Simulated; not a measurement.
**Geometry relaxation, with input and output: Al15CuAs16 (part 1 of 4)**

The run: geometry relaxation of Al15CuAs16 (defect cell, 32 atoms in the cell). Method and program: DFT PBE, scalar-relativistic, plane waves, PAW, spin-polarised.

The structure derives from a Materials Project entry. It belongs to a series of runs on one base structure; here: Cu on a Al site (a), charge +0, atoms relaxed at the host's cell. Figures and captions count atoms from 1; the log counts them from 0 in places.

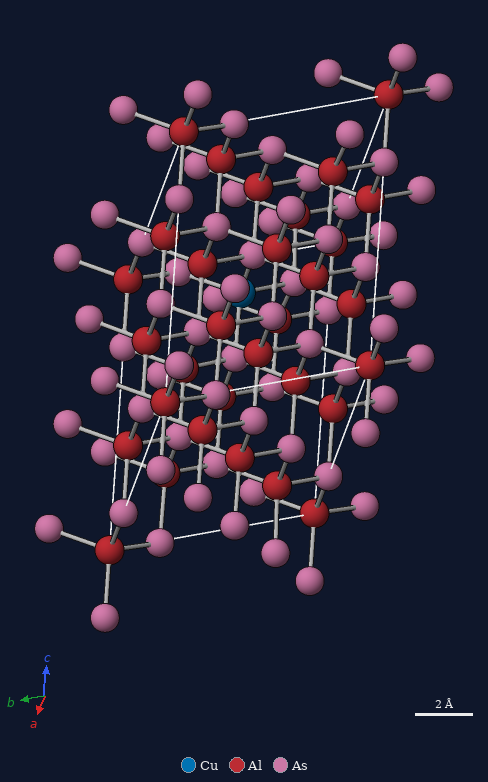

The structure as given in the input (ball-and-stick view of the cell of the calculation, seen at an oblique angle; bonded neighbours outside the cell are drawn too). An atom can appear more than once, as a periodic image.

### Key numbers

| quantity | value |
| --- | --- |
| outcome | converged |
| electrons treated | 304 |
| free energy | −92398.9616 eV |
| Fermi energy | 6.074 eV |
| gap on the k-point mesh | none (metallic) |
| net moment of the cell | 2.00 μB |
| integrated absolute moment | 2.02 μB |
| final volume | 751.71 Å³ |
| largest force (length of the vector) at the end | 0.005 eV/Å |
| hardware | 4 threads of Intel Xeon @ 2.50GHz (Skylake/Cascade Lake), 189 GiB of memory available, shared host |
| wall time | 9.8 min (CPU time 36 min) |
| peak memory | 3.1 GiB |

### Input file
```yaml
crystal:
  lattice:
    - [-5.727912321, -5.727912321, 5.727912321]
    - [5.727912321, 5.727912321, 5.727912321]
    - [-5.727912321, 5.727912321, -5.727912321]
  atoms:
    - { symbol: Cu, position: [0.7394918934, 0.5010459987, 0.7406539029], spin: 2.0 }
    - { symbol: Al, position: [0.0, 0.5, 0.5] }
    - { symbol: Al, position: [0.75, 0.75, 0.5] }
    - { symbol: Al, position: [0.25, 0.5, 0.25] }
    - { symbol: Al, position: [0.0, 0.75, 0.25] }
    - { symbol: Al, position: [0.75, 0.0, 0.25] }
    - { symbol: Al, position: [0.5, 0.5, 0.0] }
    - { symbol: Al, position: [0.25, 0.75, 0.0] }
    - { symbol: Al, position: [0.0, 0.0, 0.0] }
    - { symbol: Al, position: [0.75, 0.25, 0.0] }
    - { symbol: Al, position: [0.5, 0.75, 0.75] }
    - { symbol: Al, position: [0.25, 0.0, 0.75] }
    - { symbol: Al, position: [0.0, 0.25, 0.75] }
    - { symbol: Al, position: [0.5, 0.0, 0.5] }
    - { symbol: Al, position: [0.25, 0.25, 0.5] }
    - { symbol: Al, position: [0.5, 0.25, 0.25] }
    - { symbol: As, position: [0.0072124705, 0.7524171957, -0.0030147058] }
    - { symbol: As, position: [0.25, 0.75, 0.75] }
    - { symbol: As, position: [0.0, 0.0, 0.75] }
    - { symbol: As, position: [0.5, 0.75, 0.5] }
    - { symbol: As, position: [0.25, 0.0, 0.5] }
    - { symbol: As, position: [0.0, 0.25, 0.5] }
    - { symbol: As, position: [0.75, 0.75, 0.25] }
    - { symbol: As, position: [0.5, 0.0, 0.25] }
    - { symbol: As, position: [0.25, 0.25, 0.25] }
    - { symbol: As, position: [0.0, 0.5, 0.25] }
    - { symbol: As, position: [0.75, 0.0, 0.0] }
    - { symbol: As, position: [0.5, 0.25, 0.0] }
    - { symbol: As, position: [0.25, 0.5, 0.0] }
    - { symbol: As, position: [0.746640275, 0.2358903642, 0.7468305024] }
    - { symbol: As, position: [0.5059762539, 0.501888602, 0.7528171855] }
    - { symbol: As, position: [0.7414524925, 0.5021258551, 0.5018413226] }
  host:
    lattice:
      - [0.0, 2.8639561605, 2.8639561605]
      - [2.8639561605, 0.0, 2.8639561605]
      - [2.8639561605, 2.8639561605, 0.0]
    atoms:
      - { symbol: Al, position: [0.0, 0.0, 0.0] }
      - { symbol: As, position: [0.75, 0.75, 0.75] }
basis:
  ecutwfc: 420
  xc_grid: 2
kpoints:
  mp_grid: { grid: [2, 2, 2], shift: [0.5, 0.5, 0.5] }
hamiltonian:
  xc: pbe
scf:
  occupations: { method: gaussian, width: 0.01 }
output:
  forces: true
  stress: false
  eigenvalues: true
  populations: true
  charged_corrections:
    defect_position: [0.75, 0.5, 0.75]
    epsilon: [[11.5641, 0.0, 0.0], [0.0, 11.5641, 0.0], [0.0, 0.0, 11.5641]]
  write_density: true
  write_potential: true
  elf: true
  volumetric_format: npy
magnetization:
  spin_polarized: true
relax:
  adjacent_minimum: "off"
  f_tol: 0.025
  max_steps: 45
```

Launched with:
```bash
dft run input.yaml --threads 4 --pin off --max-ram 10240MiB --backend cpu --events-out ev --progress --plain --runs-dir out
```

### What the program printed
```
Engine: dft, x86_64-unknown-linux-gnu
Pseudopotentials: kind: paw
Pseudopotential: Cu, paw, valence charge 19, recommended cutoff 420 eV (normal), Cu.paw
Pseudopotential: Al, paw, valence charge 3, recommended cutoff 420 eV (normal), Al.paw
Pseudopotential: As, paw, valence charge 15, recommended cutoff 420 eV (normal), As.paw
Functional definition: PBE
  parameter kappa = 0.804
  parameter beta = 0.06672455060314922
  exchange = pbe_x(kappa = kappa, mu = beta*pi^2/3)
  correlation = pbe_c(beta = beta)
Crystal: 32 atoms, lattice volume = 751.708 Å³
Basis set: ecut = 420 eV, 14771 PW (Γ), exchange–correlation on 144×144×144 points (8 copies of the dense FFT grid, shifted against one another)
Bands: 185, of which v1, the nominal top of the filled ones, is band 152 counted from 1 (151 counted from 0)
Symmetry: 1 space group operations
Space group: P1 (ITA 1), of the structure as read, at distance tolerance 9.1e-5 Å
Magnetic group: BNS 1.1 (UNI 1), of the structure as read, at distance tolerance 9.1e-5 Å
k-points: 4 of 8 (time reversal used)
Non-local potential: Cu, projectors of the file, l = 0: 3, l = 1: 2, l = 2: 3, l = 3: 1
Non-local potential: Al, projectors of the file, l = 0: 2, l = 1: 2, l = 2: 1
Non-local potential: As, projectors of the file, l = 0: 2, l = 1: 2, l = 2: 3, l = 3: 1
PAW form: soft (Blöchl's): semilocal exchange-correlation on the pseudo side does not see the compensation charge
PAW one-centre angular grid: Cu, 590 points (default); XC on 64 Gauss nodes
PAW one-centre angular grid: Al, 110 points (default); XC on 64 Gauss nodes
PAW one-centre angular grid: As, 590 points (default); XC on 64 Gauss nodes
Initial density: superposition of atomic densities (chi_scale 0.1, normalization cell)
Starting moments: Σ|m| = 2 μB on 1 of 32 sites
Initial wavefunctions: pseudopotential atomic-orbital guess
Functional: x = pbe(κ = 0.804, μ = 0.2195149727645171), c = pbe(β = 0.06672455060314922)
SCF iter   1: F=—  HF=-92405.306737 eV  |F-HF|=—  |Δ(HF+E_count)|=         —  Δρ=5.31e-2 (↑4.87e-2 ↓5.31e-2)  dr2=7.81e1  dr2_m=1.02e-1  M=2.000 μB ∫|m|=2.360 μB  β_m=1.00  ethr=3.10e-3  ⟨swp⟩=6.0  Hψ=5413  notcnv=0  defer=13
preconditioner: auto → Kerker (q_TF=auto, 2.346 Å⁻¹)  [metal: Δε(μ)=0.008 eV  Ē_g=8.223 eV  σ=0.010 eV  W_gap=0.43  n_scr=176 (ndim 8)  ℏωp=15.8 eV  f_vac=0.000  D(μ)=30.50/eV (n_scr^D=248)]
spin=Collinear: Kerker preconditioning applied to the charge; magnetization (m = ρ↑ − ρ↓) channel mixes plain (no charge-response kernel on spin).
SCF iter   2: F=—  HF=-92403.563628 eV  |F-HF|=—  |Δ(HF+E_count)|=    1.74e0  Δρ=6.37e-2 (↑1.82e-2 ↓6.37e-2)  dr2=1.96e1  dr2_m=8.80e0  M=0.876 μB ∫|m|=0.896 μB  β_m=0.30  ethr=3.10e-3  ⟨swp⟩=3.5  Hψ=3504  notcnv=0  defer=182
preconditioner: auto → Resta (q_TF=auto, 2.346 Å⁻¹)  ε∞=4.4  [insulator: Δε(μ)=0.010 eV  Ē_g=8.526 eV  σ=0.010 eV  W_gap=0.50  n_scr=176 (ndim 8)  ℏωp=15.8 eV  f_vac=0.000  D(μ)=22.73/eV (n_scr^D=176)  ε∞_Penn≈4.4]
spin=Collinear: Resta preconditioning applied to the charge; magnetization (m = ρ↑ − ρ↓) channel mixes plain (no charge-response kernel on spin).
SCF iter   3: F=—  HF=-92399.353597 eV  |F-HF|=—  |Δ(HF+E_count)|=    4.21e0  Δρ=2.20e-2 (↑1.96e-2 ↓2.20e-2)  dr2=4.81e0  dr2_m=2.08e0  M=2.000 μB ∫|m|=2.014 μB  β_m=0.30  ethr=3.10e-3  ⟨swp⟩=3.1  Hψ=3134  notcnv=0  defer=196
SCF iter   4: F=—  HF=-92399.358441 eV  |F-HF|=—  |Δ(HF+E_count)|=   4.84e-3  Δρ=2.27e-2 (↑2.27e-2 ↓1.77e-2)  dr2=9.90e0  dr2_m=4.89e-2  M=2.000 μB ∫|m|=2.021 μB  β_m=1.00  ethr=1.58e-3  ⟨swp⟩=3.1  Hψ=3021  notcnv=0  defer=189
SCF iter   5: F=—  HF=-92398.620199 eV  |F-HF|=—  |Δ(HF+E_count)|=   7.38e-1  Δρ=2.14e-2 (↑8.09e-3 ↓2.14e-2)  dr2=1.37e0  dr2_m=1.46e0  M=1.532 μB ∫|m|=1.553 μB  β_m=0.30  ethr=1.58e-3  ⟨swp⟩=2.6  Hψ=2646  notcnv=0  defer=189
SCF iter   6: F=—  HF=-92398.656385 eV  |F-HF|=—  |Δ(HF+E_count)|=   3.62e-2  Δρ=8.93e-3 (↑8.93e-3 ↓5.30e-3)  dr2=1.45e-1  dr2_m=3.36e-1  M=2.000 μB ∫|m|=2.020 μB  β_m=0.30  ethr=4.52e-4  ⟨swp⟩=2.5  Hψ=2523  notcnv=0  defer=189
SCF iter   7: F=—  HF=-92398.680397 eV  |F-HF|=—  |Δ(HF+E_count)|=   2.40e-2  Δρ=7.65e-3 (↑5.67e-3 ↓7.65e-3)  dr2=7.71e-2  dr2_m=3.02e-1  M=2.000 μB ∫|m|=2.021 μB  β_m=0.30  ethr=4.78e-5  ⟨swp⟩=2.5  Hψ=2588  notcnv=0  defer=189
SCF iter   8: F=—  HF=-92398.697299 eV  |F-HF|=—  |Δ(HF+E_count)|=   1.69e-2  Δρ=4.70e-3 (↑4.70e-3 ↓4.42e-3)  dr2=5.06e-3  dr2_m=1.43e-1  M=2.000 μB ∫|m|=2.023 μB  β_m=1.00  ethr=2.54e-5  ⟨swp⟩=3.0  Hψ=1896  notcnv=0  defer=189
SCF iter   9: F=—  HF=-92398.695703 eV  |F-HF|=—  |Δ(HF+E_count)|=   1.60e-3  Δρ=1.04e-3 (↑3.14e-4 ↓1.04e-3)  dr2=1.02e-2  dr2_m=2.56e-3  M=2.000 μB ∫|m|=2.034 μB  β_m=0.30  ethr=1.66e-6  ⟨swp⟩=2.5  Hψ=2788  notcnv=0  defer=189
SCF iter  10: F=—  HF=-92398.711475 eV  |F-HF|=—  |Δ(HF+E_count)|=   1.58e-2  Δρ=5.93e-4 (↑5.93e-4 ↓2.00e-4)  dr2=2.39e-3  dr2_m=4.42e-4  M=2.000 μB ∫|m|=2.035 μB  β_m=1.00  ethr=1.66e-6  ⟨swp⟩=2.1  Hψ=2582  notcnv=0  defer=189
SCF iter  11: F=—  HF=-92398.719541 eV  |F-HF|=—  |Δ(HF+E_count)|=   8.07e-3  Δρ=3.96e-4 (↑3.96e-4 ↓2.89e-4)  dr2=3.87e-3  dr2_m=4.17e-5  M=2.000 μB ∫|m|=2.038 μB  β_m=0.30  ethr=7.85e-7  ⟨swp⟩=2.0  Hψ=2564  notcnv=0  defer=189
SCF iter  12: F=—  HF=-92398.723818 eV  |F-HF|=—  |Δ(HF+E_count)|=   4.28e-3  Δρ=4.32e-4 (↑2.44e-4 ↓4.32e-4)  dr2=6.13e-4  dr2_m=7.62e-4  M=2.000 μB ∫|m|=2.037 μB  β_m=0.30  ethr=7.85e-7  ⟨swp⟩=2.0  Hψ=2514  notcnv=0  defer=189
Mixer restart at iter 12: flushing history
spin-set hold released at iteration 12 (site moments contracting): the magnetisation degrees of freedom join the quasi-Newton model from the next iteration; the mixer history was flushed
SCF iter  13: F=—  HF=-92398.726266 eV  |F-HF|=—  |Δ(HF+E_count)|=   2.45e-3  Δρ=2.95e-4 (↑2.95e-4 ↓2.41e-4)  dr2=1.21e-4  dr2_m=4.79e-4  M=2.000 μB ∫|m|=2.037 μB  β_m=0.65  ethr=2.02e-7  ⟨swp⟩=2.0  Hψ=2515  notcnv=0  defer=189
SCF iter  14: F=—  HF=-92398.731610 eV  |F-HF|=—  |Δ(HF+E_count)|=   5.34e-3  Δρ=1.49e-3 (↑3.82e-4 ↓1.49e-3)  dr2=2.13e-2  dr2_m=2.16e-3  M=2.000 μB ∫|m|=2.037 μB  β_m=0.36  ethr=3.98e-8  ⟨swp⟩=3.0  Hψ=2921  notcnv=0  defer=189  recentre
SCF iter  15: F=—  HF=-92398.729012 eV  |F-HF|=—  |Δ(HF+E_count)|=   2.60e-3  Δρ=1.68e-4 (↑1.43e-4 ↓1.68e-4)  dr2=2.35e-5  dr2_m=1.65e-4  M=2.000 μB ∫|m|=2.037 μB  β_m=0.58  ethr=3.98e-8  ⟨swp⟩=3.0  Hψ=3001  notcnv=0  defer=189
SCF iter  16: F=—  HF=-92398.729054 eV  |F-HF|=—  |Δ(HF+E_count)|=   4.16e-5  Δρ=6.58e-5 (↑1.59e-5 ↓6.58e-5)  dr2=1.92e-5  dr2_m=1.09e-5  M=2.000 μB ∫|m|=2.038 μB  β_m=0.62  ethr=5.14e-9  ⟨swp⟩=18.1  Hψ=13982  notcnv=0
SCF iter  17: F=—  HF=-92398.729057 eV  |F-HF|=—  |Δ(HF+E_count)|=   3.12e-6  Δρ=2.34e-5 (↑1.60e-5 ↓2.34e-5)  dr2=9.14e-6  dr2_m=1.72e-7  M=2.000 μB ∫|m|=2.038 μB  β_m=0.63  ethr=5.14e-9  ⟨swp⟩=10.4  Hψ=12202  notcnv=0
SCF iter  18: F=-92398.729053 eV  HF=-92398.729057 eV  |F-HF|=3.63e-6  |Δ(HF+E_count)|=   2.42e-7  Δρ=1.62e-5 (↑9.80e-6 ↓1.62e-5)  dr2=3.80e-6  dr2_m=9.14e-8  M=2.000 μB ∫|m|=2.038 μB  ethr=3.01e-9  ⟨swp⟩=9.1  Hψ=8986  notcnv=0
SCF 1 converged in 18 iterations: F = -92398.729053 eV  dr2 = 3.80e-6
  greatest PAW one-centre occupation: 1.000 electrons in one spin orbital (limit 2), on the Cu atom at site 0 (counted from 0), in its partial waves of l = 0
relax step   1: F+E_penalty+E_count = -92398.72905324 eV  Δ(F+E_penalty+E_count) = +0.000e0 eV  max|allowed force component| = 8.333e-1 eV/Å  Δτ_max = 0.0000 Å  (18 SCF iters, dr2 threshold 1.56e-5 eV, accepted)
Initial density: handed on by an earlier stage of this run
Starting moments: Σ|m| = 2 μB on 1 of 32 sites; this step starts from the density that it was given
Initial wavefunctions: those handed on with the density
iter 1 solved again at ethr=3.39e-5 eV; its pass at ethr=3.10e-3 eV (dr2=1.03e-1 eV) is discarded
SCF iter   1: F=—  HF=-92398.907437 eV  |F-HF|=—  |Δ(HF+E_count)|=         —  Δρ=4.64e-3 (↑4.64e-3 ↓3.79e-3)  dr2=1.06e-1  dr2_m=1.02e-1  M=2.000 μB ∫|m|=2.033 μB  β_m=0.30  ethr=3.39e-5  ⟨swp⟩=2.0  Hψ=4640  notcnv=0  defer=189
preconditioner: auto → Resta (q_TF=auto, 2.346 Å⁻¹)  ε∞=4.8  [insulator: Δε(μ)=0.030 eV  Ē_g=8.113 eV  σ=0.010 eV  W_gap=0.97  n_scr=176 (ndim 8)  ℏωp=15.8 eV  f_vac=0.009  D(μ)=2.96/eV (n_scr^D=12)  ε∞_Penn≈4.8]
spin=Collinear: Resta preconditioning applied to the charge; magnetization (m = ρ↑ − ρ↓) channel mixes plain (no charge-response kernel on spin).
SCF iter   2: F=—  HF=-92398.922391 eV  |F-HF|=—  |Δ(HF+E_count)|=   1.50e-2  Δρ=3.21e-3 (↑3.21e-3 ↓2.67e-3)  dr2=5.12e-2  dr2_m=5.11e-2  M=2.000 μB ∫|m|=2.032 μB  β_m=0.52  ethr=3.39e-5  ⟨swp⟩=2.4  Hψ=1675  notcnv=0  defer=189
SCF iter   3: F=—  HF=-92398.957928 eV  |F-HF|=—  |Δ(HF+E_count)|=   3.55e-2  Δρ=4.14e-3 (↑1.99e-3 ↓4.14e-3)  dr2=1.87e-1  dr2_m=1.71e-2  M=2.000 μB ∫|m|=2.034 μB  β_m=0.32  ethr=1.69e-5  ⟨swp⟩=3.2  Hψ=2659  notcnv=0  defer=189  recentre
SCF iter   4: F=—  HF=-92398.938404 eV  |F-HF|=—  |Δ(HF+E_count)|=   1.95e-2  Δρ=8.04e-4 (↑8.04e-4 ↓6.52e-4)  dr2=3.25e-3  dr2_m=2.95e-3  M=2.000 μB ∫|m|=2.032 μB  β_m=0.53  ethr=1.69e-5  ⟨swp⟩=2.6  Hψ=3004  notcnv=0  defer=189
SCF iter   5: F=—  HF=-92398.939732 eV  |F-HF|=—  |Δ(HF+E_count)|=   1.33e-3  Δρ=7.15e-5 (↑6.57e-5 ↓7.15e-5)  dr2=1.24e-4  dr2_m=6.16e-6  M=2.000 μB ∫|m|=2.032 μB  β_m=0.65  ethr=1.07e-6  ⟨swp⟩=2.0  Hψ=2556  notcnv=0  defer=189
iter 6 did not close the SCF: its close was put off for a magnetic moment that had not settled (scf_convergence_deferred on its scf_iter line)
SCF iter   6: F=-92398.939760 eV  HF=-92398.939761 eV  |F-HF|=5.20e-7  |Δ(HF+E_count)|=   2.87e-5  Δρ=3.33e-5 (↑2.83e-5 ↓3.33e-5)  dr2=2.16e-5  dr2_m=1.98e-6  M=2.000 μB ∫|m|=2.032 μB  β_m=0.79  ethr=1.43e-8  ⟨swp⟩=14.6  Hψ=11622  notcnv=0
SCF iter   7: F=-92398.939766 eV  HF=-92398.939769 eV  |F-HF|=3.51e-6  |Δ(HF+E_count)|=   8.82e-6  Δρ=1.78e-5 (↑8.37e-6 ↓1.78e-5)  dr2=4.59e-6  dr2_m=1.97e-7  M=2.000 μB ∫|m|=2.032 μB  ethr=7.11e-9  ⟨swp⟩=7.9  Hψ=10300  notcnv=0
SCF 2 converged in 7 iterations: F = -92398.939766 eV  dr2 = 4.59e-6
[... from here on the iterations of each SCF are left out, up to the last one ...]
relax step   2: F+E_penalty+E_count = -92398.93976599 eV  Δ(F+E_penalty+E_count) = -2.107e-1 eV  max|allowed force component| = 3.434e-1 eV/Å  Δτ_max = 0.1473 Å  (7 SCF iters, dr2 threshold 4.34e-5 eV, accepted)
preconditioner: auto → Kerker (q_TF=auto, 2.346 Å⁻¹)  [metal: Δε(μ)=0.001 eV  Ē_g=8.115 eV  σ=0.010 eV  W_gap=0.05  n_scr=176 (ndim 8)  ℏωp=15.8 eV  f_vac=0.009  D(μ)=28.26/eV (n_scr^D=224)]
spin=Collinear: Kerker preconditioning applied to the charge; magnetization (m = ρ↑ − ρ↓) channel mixes plain (no charge-response kernel on spin).
SCF 3 converged in 8 iterations: F = -92398.959763 eV  dr2 = 1.79e-6
relax step   3: F+E_penalty+E_count = -92398.95976290 eV  Δ(F+E_penalty+E_count) = -2.000e-2 eV  max|allowed force component| = 4.742e-2 eV/Å  Δτ_max = 0.0783 Å  (8 SCF iters, dr2 threshold 7.37e-6 eV, accepted)
preconditioner: auto → Kerker (q_TF=auto, 2.346 Å⁻¹)  [metal: Δε(μ)=0.001 eV  Ē_g=8.115 eV  σ=0.010 eV  W_gap=0.03  n_scr=176 (ndim 8)  ℏωp=15.8 eV  f_vac=0.009  D(μ)=28.18/eV (n_scr^D=224)]
spin=Collinear: Kerker preconditioning applied to the charge; magnetization (m = ρ↑ − ρ↓) channel mixes plain (no charge-response kernel on spin).
SCF 4 converged in 10 iterations: F = -92398.961351 eV  dr2 = 6.66e-9
relax step   4: F+E_penalty+E_count = -92398.96135148 eV  Δ(F+E_penalty+E_count) = -1.589e-3 eV  max|allowed force component| = 1.501e-2 eV/Å  Δτ_max = 0.0085 Å  (10 SCF iters, accepted)
SCF iter   1: F=—  HF=-92398.961645 eV  |F-HF|=—  |Δ(HF+E_count)|=         —  Δρ=1.73e-4 (↑1.62e-4 ↓1.73e-4)  dr2=3.50e-4  dr2_m=1.36e-4  M=2.000 μB ∫|m|=2.031 μB  β_m=0.30  ethr=8.50e-7  ⟨swp⟩=2.9  Hψ=2446  notcnv=0  defer=189
preconditioner: auto → Kerker (q_TF=auto, 2.346 Å⁻¹)  [metal: Δε(μ)=0.000 eV  Ē_g=8.115 eV  σ=0.010 eV  W_gap=0.00  n_scr=176 (ndim 8)  ℏωp=15.8 eV  f_vac=0.009  D(μ)=28.21/eV (n_scr^D=224)]
spin=Collinear: Kerker preconditioning applied to the charge; magnetization (m = ρ↑ − ρ↓) channel mixes plain (no charge-response kernel on spin).
SCF iter   2: F=—  HF=-92398.961672 eV  |F-HF|=—  |Δ(HF+E_count)|=   2.75e-5  Δρ=1.23e-4 (↑1.16e-4 ↓1.23e-4)  dr2=2.10e-4  dr2_m=6.62e-5  M=2.000 μB ∫|m|=2.031 μB  β_m=0.65  ethr=1.15e-7  ⟨swp⟩=1.0  Hψ=1704  notcnv=0  defer=189
SCF iter   3: F=—  HF=-92398.961673 eV  |F-HF|=—  |Δ(HF+E_count)|=   7.15e-7  Δρ=3.04e-5 (↑1.64e-5 ↓3.04e-5)  dr2=1.75e-5  dr2_m=6.38e-7  M=2.000 μB ∫|m|=2.031 μB  β_m=0.65  ethr=6.90e-8  ⟨swp⟩=2.0  Hψ=2500  notcnv=0  defer=189
SCF iter   4: F=—  HF=-92398.961566 eV  |F-HF|=—  |Δ(HF+E_count)|=   1.07e-4  Δρ=4.61e-5 (↑2.08e-5 ↓4.61e-5)  dr2=2.65e-5  dr2_m=1.38e-6  M=2.000 μB ∫|m|=2.031 μB  β_m=0.65  ethr=5.76e-9  ⟨swp⟩=2.0  Hψ=2508  notcnv=0  defer=189
SCF iter   5: F=—  HF=-92398.961563 eV  |F-HF|=—  |Δ(HF+E_count)|=   3.10e-6  Δρ=1.23e-5 (↑6.45e-6 ↓1.23e-5)  dr2=2.31e-6  dr2_m=1.60e-7  M=2.000 μB ∫|m|=2.031 μB  β_m=0.62  ethr=5.76e-9  ⟨swp⟩=2.0  Hψ=2508  notcnv=0  defer=189
SCF iter   6: F=—  HF=-92398.961563 eV  |F-HF|=—  |Δ(HF+E_count)|=   1.97e-7  Δρ=2.56e-6 (↑1.66e-6 ↓2.56e-6)  dr2=2.43e-7  dr2_m=7.10e-9  M=2.000 μB ∫|m|=2.031 μB  β_m=0.81  ethr=7.59e-10  ⟨swp⟩=2.0  Hψ=2481  notcnv=0  defer=189
iter 7 did not close the SCF: its close was put off for a magnetic moment that had not settled (scf_convergence_deferred on its scf_iter line)
SCF iter   7: F=-92398.961563 eV  HF=-92398.961563 eV  |F-HF|=1.66e-9  |Δ(HF+E_count)|=   4.88e-8  Δρ=9.03e-7 (↑6.50e-7 ↓9.03e-7)  dr2=3.02e-8  dr2_m=7.87e-10  M=2.000 μB ∫|m|=2.031 μB  β_m=0.91  ethr=3.29e-11  ⟨swp⟩=12.1  Hψ=9328  notcnv=0
SCF iter   8: F=-92398.961563 eV  HF=-92398.961563 eV  |F-HF|=1.82e-9  |Δ(HF+E_count)|=   1.12e-8  Δρ=3.73e-7 (↑2.23e-7 ↓3.73e-7)  dr2=4.67e-9  dr2_m=1.04e-10  M=2.000 μB ∫|m|=2.031 μB  ethr=9.95e-12  ⟨swp⟩=4.8  Hψ=8016  notcnv=0
SCF 5 converged in 8 iterations: F = -92398.961563 eV  dr2 = 4.67e-9
relax step   5: F+E_penalty+E_count = -92398.96156326 eV  Δ(F+E_penalty+E_count) = -2.118e-4 eV  max|allowed force component| = 4.305e-3 eV/Å  Δτ_max = 0.0038 Å  (8 SCF iters, accepted)
```

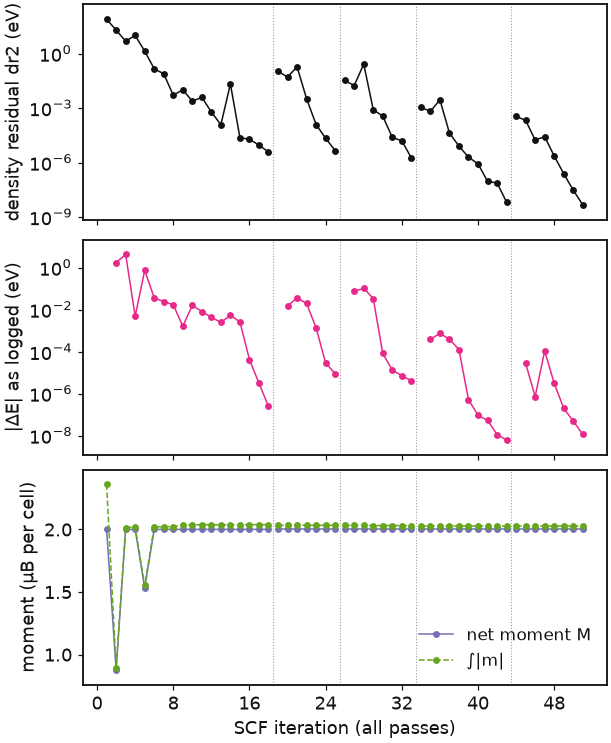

Convergence of the self-consistent field: density residual dr2, size of the energy change and magnetic moment against the SCF iteration. The dotted lines part the SCF passes of the relaxation: geometry steps, rejected trials and re-solves on a re-selected basis. The 5 passes take 7 to 18 iterations each, 51 in all. The net moment starts and ends at 2.0 μB per cell, with excursions between 0.9 and 2.0 on the way.
